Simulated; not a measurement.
# Ti₃Hg: what the electrons do

Space group Pm-3n; the calculation finds a residual pressure of about −5 GPa at this fixed cell.

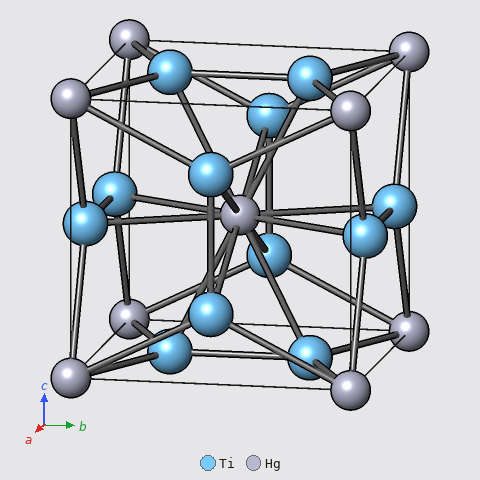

The conventional cell.

```
Ti Hg
1.0
     5.18700    0.00000    0.00000
     0.00000    5.18700    0.00000
     0.00000    0.00000    5.18700
Ti Hg
6 2
Direct
  0.25000 0.00000 0.50000
  0.50000 0.75000 0.00000
  0.75000 0.00000 0.50000
  0.50000 0.25000 0.00000
  0.00000 0.50000 0.75000
  0.00000 0.50000 0.25000
  0.00000 0.00000 0.00000
  0.50000 0.50000 0.50000
```

All numbers below come from DFT PBEsol, scalar-relativistic, plane waves, PAW.

Core electrons are frozen (PAW), so the maps are meaningful between the atoms, not at the nuclei.

## 1. Bonding charge

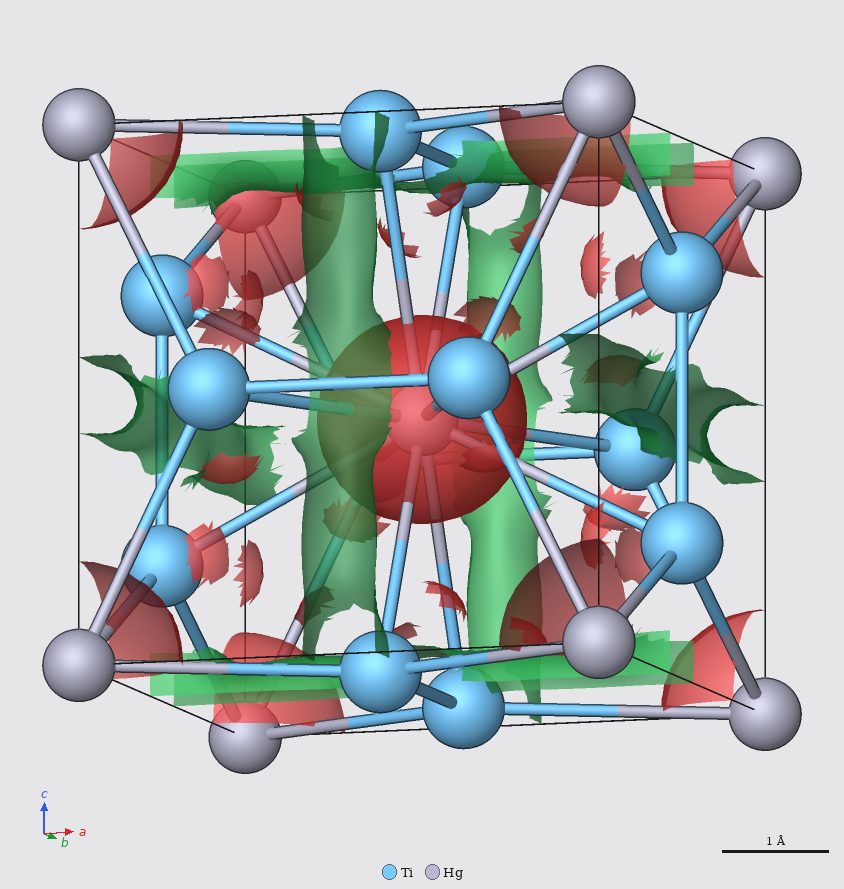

Deformation density (self-consistent density less superposed neutral spherical atoms): green surfaces at +0.04 and red ones at −0.04 e/Å³, in the conventional cell seen at an oblique angle (the regions close to the nuclei are left out). Cores are masked to 1.0 Å (Ti) and 0.9 Å (Hg).

Read the map: where is density gained and where lost?

Ti–Ti (2.59 Å): Δρ is +0.06 e/Å³ at the midpoint.
Hg–Ti (2.90 Å): Δρ is +0.02 e/Å³ at the midpoint.
Over the whole cell, outside the masked cores, the largest gain, 0.06 e/Å³, lies 1.1 Å from a titanium nucleus, and the largest loss lies at the edge of the masked core of Hg.
The rearranged charge, half the integral of |Δρ|, is about 0.23 e an atom.
Bader charges: Ti +0.66 and Hg −1.97 e. Among metals such charges hang on how the charge between the atoms is shared out.

## 2. Doping

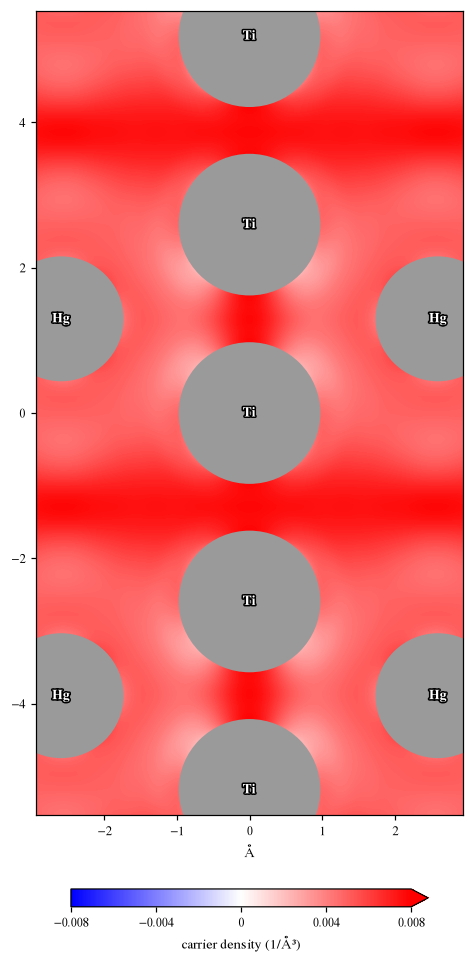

Where the extra electron sits when 0.5 electron is added to the 8-atom cell of the calculation (uniform compensating background, atoms fixed); the change of density for each carrier, counted positive where the carrier is: a map on the (100) plane of the conventional cell, with grey discs over the atomic cores. Cores are masked to 1.0 Å (Ti) and 0.9 Å (Hg).

On which atoms does the carrier sit?

Summed over atomic cells sized by the Bader volumes, the added electron divides as Ti about 70 % and Hg about 30 %; the most favoured element is Ti, which fills 60 % of the volume.
Over the whole cell, outside the cores, it is densest at the edge of the masked core of Ti.
The counter-flow of charge adds up to under 0.1 e for each carrier.
These are shares of the net change, screening included; the states that take the carrier can be more concentrated.
This is very heavy doping, far beyond the dilute limit.

## 3. Moving an atom

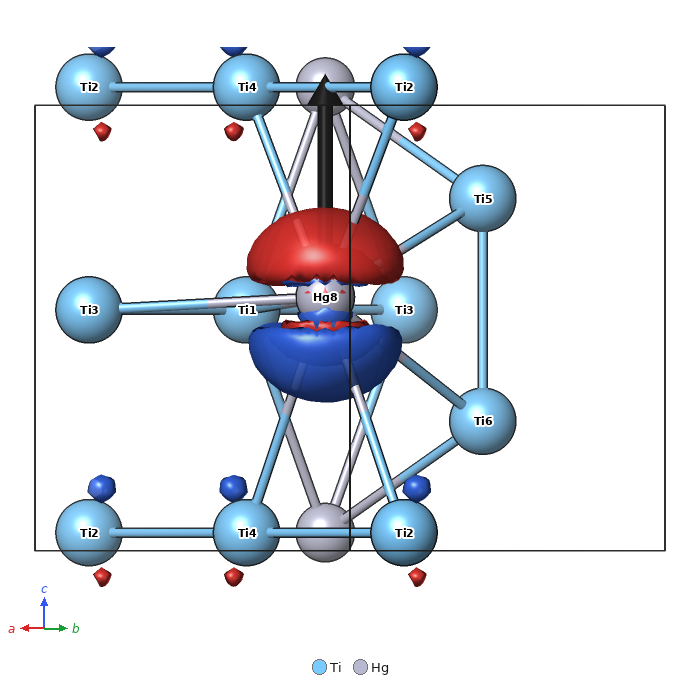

Hg8 was moved by 0.15 Å along [0 0 1] in the axes of the cell drawn (arrow, not to scale). Change of the density less the rigid motion of the neutral atom's own density: blue surfaces at +0.015 and red ones at −0.015 e/Å³, in the cell of the calculation (origin moved) seen along [110].

How do the electrons respond beyond following the atom?

About 0.14 e is rearranged in the cell. Outside the cores the largest gain lies at the edge of the masked core of Hg, and the largest loss lies there too, on other sides.

What restoring force does the calculation give for this move?

The force on it changes by 1.29 eV/Å along the move, against it: a stiffness of about 8.6 eV/Å² for this sublattice shift.

Run times: 57 s (base cell), 56 s (electron) and 2.2 min (moved atom), on 2 threads of Arm Neoverse N1, on a shared host.
